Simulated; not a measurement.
# Calculations on NbIr

## 1. Relaxation

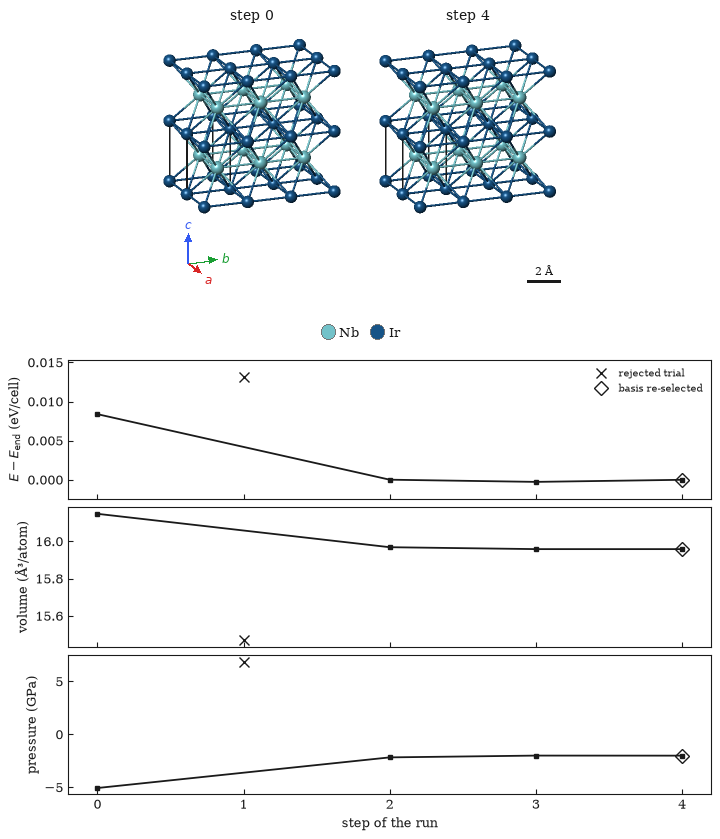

First and last geometry of a relaxation of a crystal of NbIr (set up in P4/mmm), with the history of the run. The picture is a ball-and-stick view of the cell of the calculation, repeated 2 × 3 × 2 with one cell outlined, seen slightly off an axis.

Case: relaxed at -2 GPa.

Method: DFT r2SCAN, scalar-relativistic, plane waves, PAW. Set-up: plane-wave cutoff 500 eV; k-point mesh 14 × 14 × 12; occupations gaussian; smearing width 0.1 eV; target pressure -2 GPa; no spin polarisation; cell and atoms relaxed; force threshold 0.008 eV/Å; at most 50 steps.

Read the history and describe the run.

Answer. It converged. The atoms keep their places relative to the cell (all moves are under 0.005 Å). Cell: a = b 2.880 → 2.869 Å (−0.4 %), c 3.894 → 3.878 Å (−0.4 %). Volume −1.2 %. Near-neighbour distances that change, for instance: Ir–Nb 2.817 → 2.806 Å, Ir–Ir 2.880 → 2.869 Å, Nb–Nb 2.880 → 2.869 Å. The space group stays P4/mmm (No. 123). Over 2 accepted moves (4 points after the start) the energy falls by 8.4 meV per cell of the calculation. With the target pressure of -2 GPa, the enthalpy E + pV changes by −3.7 meV per cell of the calculation. All forces vanish by symmetry, so only the cell relaxes. The pressure goes from −5.06 to −2.00 GPa. The line search rejected the trial step at point 1 of the run, counted from 0. At 1 point the geometry stayed and the basis and grid were re-selected for the new cell (energy shift of 0.3 meV per cell of the calculation at most each time).

## 2. Relaxation

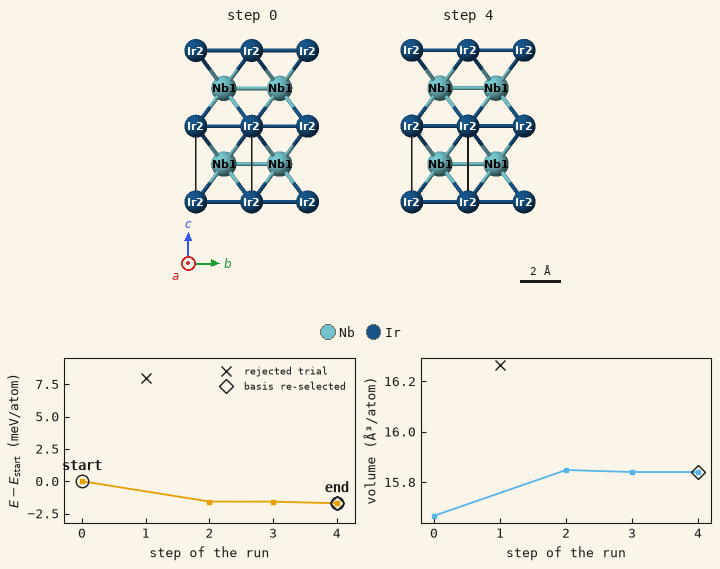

First and last geometry of a relaxation of solid NbIr (set up in P4/mmm), with the history of the run. A ball-and-stick model of the cell of the calculation, repeated 1 × 2 × 2 with one cell outlined, seen along the a axis.

These are results of an electronic-structure code, DFT r2SCAN, scalar-relativistic, plane waves, PAW, not measurements.

Input
```yaml
crystal:
  lattice:
    - [2.848, 0.0, 0.0]
    - [0.0, 2.848, 0.0]
    - [0.0, 0.0, 3.863]
  atoms:
    - { symbol: Nb, position: [0.5, 0.5, 0.5] }
    - { symbol: Ir, position: [0.0, 0.0, 0.0] }
basis:
  ecutwfc: 500
kpoints:
  mp_grid: { grid: [14, 14, 12] }
hamiltonian:
  xc: r2scan
scf:
  occupations: { method: gaussian, width: 0.1 }
output:
  forces: true
  stress: true
  eigenvalues: true
relax:
  adjacent_minimum: "off"
  f_tol: 0.005
  max_steps: 80
  cell: { stress_tol: 0.05 }
```

Command:
```bash
dft run input.yaml --threads 1 --pin off --max-ram 1331MiB --backend cpu --events-out ev --progress --plain --runs-dir out
```

Q: Did the run converge, and what did it change?

A: It converged. No atom moves by more than 0.005 Å relative to the cell. The drawn cell changes as follows: a = b 2.848 → 2.861 Å (+0.5 %), c 3.863 → 3.870 Å (+0.2 %); the volume changes by +1.1 %. Some distances before and after: Ir2–Ir2 2.848 → 2.861 Å, Nb1–Nb1 2.848 → 2.861 Å, Nb1–Ir2 2.790 → 2.799 Å. The space group stays P4/mmm (No. 123). The energy falls by 1.7 meV per atom in 2 accepted moves (4 points after the start). All forces vanish by symmetry, so only the cell relaxes. The pressure goes from 3.07 to 0.00 GPa. The line search rejected the trial step at point 1 of the run, counted from 0. At 1 point the geometry stayed and the basis and grid were re-selected for the new cell (energy shift of 0.1 meV per atom at most each time).

```
step  E − E(0), meV/atom  pressure, GPa  volume, Å³/atom                      note
   0                0.00           3.07           15.667                          
   1                7.99          -6.80           16.264                  rejected
   2               -1.57          -0.14           15.848                          
   3               -1.58           0.00           15.840                          
   4               -1.70           0.00           15.840  same geometry, new basis
```

## 3. A change

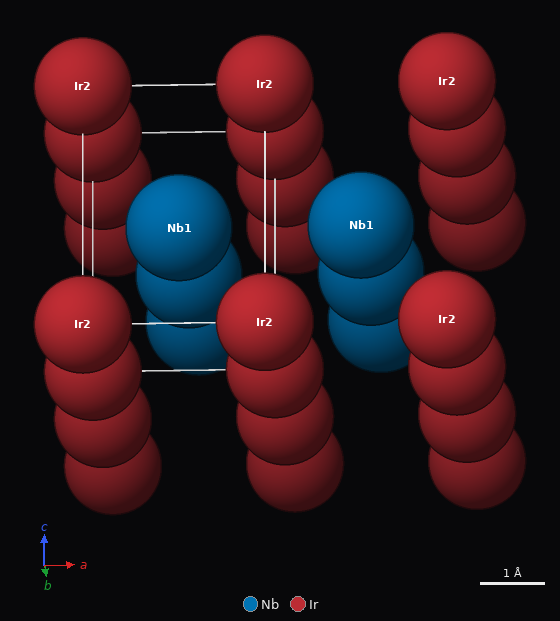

This is a crystal of NbIr (set up in P4/mmm). Style: spheres-only. Shown: the cell of the calculation, repeated 2 × 3 × 1 with one cell outlined, from a free direction.

The calculation used DFT r2SCAN, scalar-relativistic, plane waves, PAW. Settings: plane-wave cutoff 500 eV; k-point mesh 14 × 14 × 12; occupations gaussian; smearing width 0.1 eV; no spin polarisation.

Now this is done to it. The crystal is put under a hydrostatic pressure of 40 GPa. Cell and atoms are relaxed at that pressure.

**Predict the response.**

The drawn cell changes as follows: a = b 2.861 → 2.746 Å (−4.0 %), c 3.870 → 3.747 Å (−3.2 %); the volume changes by −10.8 %. The atoms keep their places relative to the cell (all moves are under 0.005 Å). Some distances before and after: Nb–Nb 2.861 → 2.746 Å, Ir–Ir 2.861 → 2.746 Å, Ir–Nb 2.799 → 2.698 Å. The space group stays P4/mmm (No. 123). It costs 193 meV per atom. Pressure: 0.0 GPa before, 40.0 GPa after.

The changed structure in the same view:

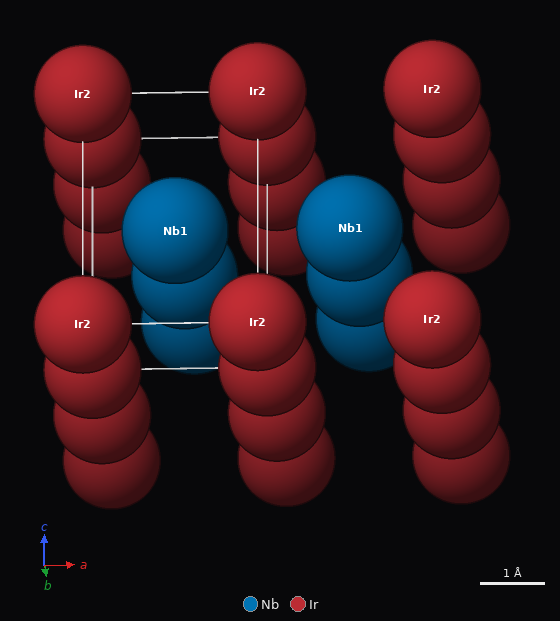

## 4. Series

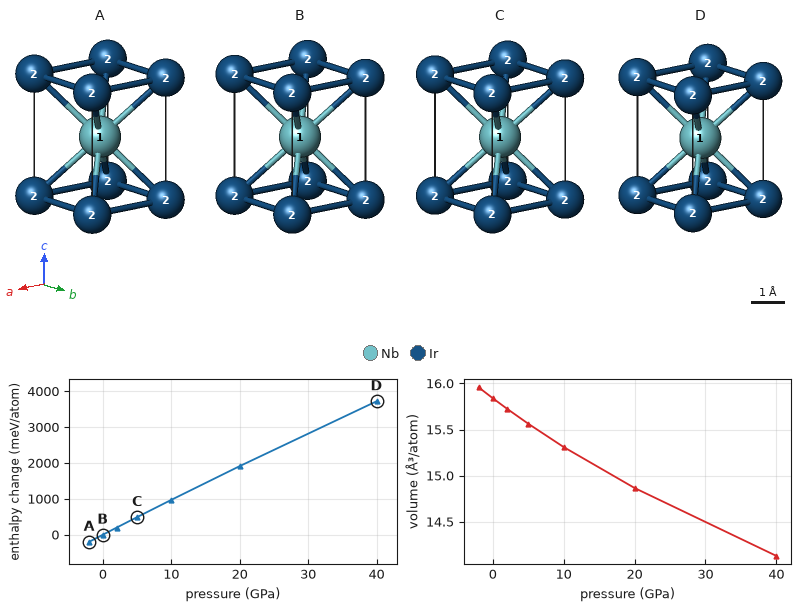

Members of a series of calculations on crystalline NbIr (set up in P4/mmm), marked on the first curve. Style: ball-and-stick. Shown: the cell of the calculation, from a free direction.

Level of theory: DFT r2SCAN, scalar-relativistic, plane waves, PAW. Set-up: plane-wave cutoff 500 eV; k-point mesh 14 × 14 × 12; occupations gaussian; smearing width 0.1 eV; no spin polarisation.

Question: Describe the series.

Answer: The structure is relaxed at several pressures. A (pressure −2.0 GPa): enthalpy change −198 meV/atom, volume 15.96 Å³ per atom. B (pressure 0.0 GPa): enthalpy change 0.0 meV/atom, volume 15.84 Å³ per atom. C (pressure 5.0 GPa): enthalpy change 490 meV/atom, volume 15.56 Å³ per atom. D (pressure 40.0 GPa): enthalpy change 3721 meV/atom, volume 14.13 Å³ per atom. The rest compares A with D. The drawn cell changes as follows: a = b 2.869 → 2.746 Å (−4.3 %), c 3.878 → 3.747 Å (−3.4 %); the volume changes by −11.5 %. Among the bonded contacts that change: Nb–Nb 2.869 → 2.746 Å, Ir–Ir 2.869 → 2.746 Å, Ir–Nb 2.806 → 2.698 Å.

Time and hardware: 7 of the runs behind this (inputs of 2 atoms) needed 34 s to 1.8 min of wall time each (median 48 s), on one thread of Arm Neoverse V1 (where recorded). Of these: r2SCAN cell relaxation, 1.8 min. Some hosts were shared with other jobs. The program was a development build.
